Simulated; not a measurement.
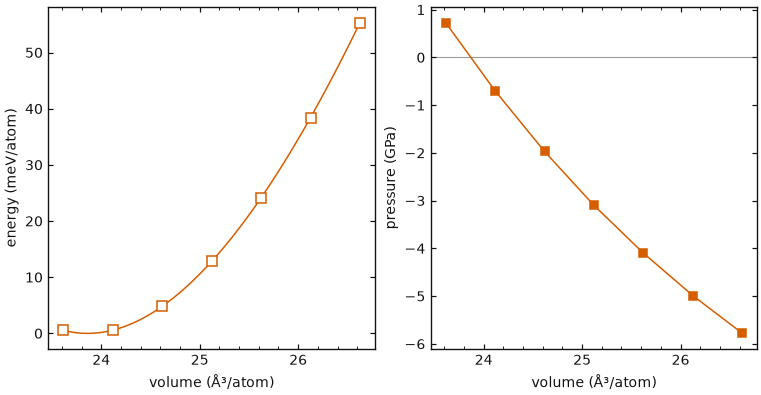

The plot gives the computed energy and pressure against volume for CdS, space group P6_3mc (No. 186).

Cell as given: a = 4.150 Å, b = 4.150 Å, c = 6.737 Å, α = 90.00°, β = 90.00°, γ = 120.00°; 4 atoms.

Calculation: all-electron LAPW DFT, no spin polarisation; energies at scaled volumes of the given cell, shape and fractions fixed, counted from the fit's minimum, third-order Birch-Murnaghan fit. Level: LDA.

- k mesh: 7×7×4
- occupations: Fermi–Dirac
- smearing width: 0.05 eV
- potentials: all electron LAPW, scalar relativistic
- program settings: basis error eV/atom 0.002

### What equilibrium volume and bulk modulus follow from the curve?

A third-order Birch–Murnaghan fit gives V0 = 23.86 Å³/atom, B0 = 67.8 GPa and B′ = 4.6.

### Read off the course of the pressure.

It falls from 0.73 GPa at volume 23.61 Å³/atom to −5.78 GPa at 26.63 Å³/atom, and changes sign near 23.87 Å³/atom.

Keep in mind: the atomic fractions, and in a volume scan the shape, are frozen while scaling, which makes layered, chain and framework solids too stiff.

The computed values:

| volume (Å³/atom) | energy (meV/atom) | pressure (GPa) |
| --- | --- | --- |
| 23.61 | 0.55 | 0.73 |
| 24.12 | 0.57 | −0.70 |
| 24.62 | 4.81 | −1.97 |
| 25.12 | 12.80 | −3.10 |
| 25.62 | 24.13 | −4.10 |
| 26.13 | 38.42 | −4.99 |
| 26.63 | 55.34 | −5.78 |

A run of the LDA equation of state behind this (4 atoms in its input) took 2.1 min (wall time) on 2 threads of Arm Neoverse V2. The host was shared, so the time is rough. The program was a development build.
